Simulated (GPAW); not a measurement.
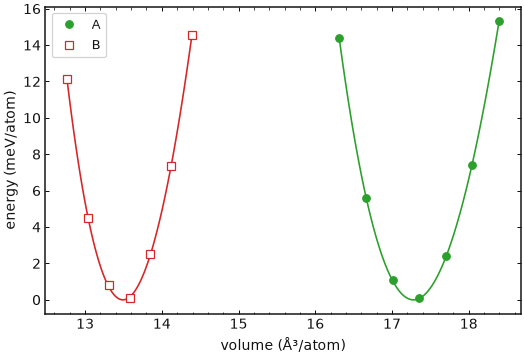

The figure compares two calculations of the energy against volume, each curve from its own zero. The first is for CaF₂, space group Fm-3m (No. 225).

The cell holds 3 atoms.

How it was computed, with GPAW 26.7.0: PAW DFT in plane waves, on a grid or in atomic orbitals, no spin polarisation; energies at scaled volumes of the given cell, shape and fractions fixed, counted from the fit's minimum, third-order Birch-Murnaghan fit. Level: r2SCAN.

k mesh 8×8×8; occupations Fermi–Dirac; smearing width 0.05 eV; potentials GPAW PAW data sets (gpaw data 1.2.1); wave cutoff 800 eV; program settings basis pw.

In the second, Ca is replaced by Pb on all its sites, which gives PbF₂ in the same structure.

> Which of A and B is the second calculation, and what did the change do?

A. The equilibrium volume rises from 13.49 to 17.28 Å³/atom (+28 %) and the bulk modulus falls from 88.4 to 76.5 GPa (−13 %).

For CaF₂, limits of the calculation: the fit and the printed pressures may not fully agree, or the minimum may lie near the end of the range.

For PbF₂, limits of the calculation: the fit and the printed pressures may not fully agree, or the minimum may lie near the end of the range; spin-orbit coupling left out, heavy elements.

V0 and the bulk modulus come from third-order Birch–Murnaghan fits.

Timing: of two timed runs behind this (r2SCAN equation of state; inputs of 3 atoms), the shorter took 5.4 min of wall time and the longer 5.8 min, on 4 MPI ranks of Intel Xeon Platinum 8259CL (Skylake/Cascade Lake) or Intel Xeon Platinum 8488C (Sapphire Rapids). The hosts were shared, so the times are rough.
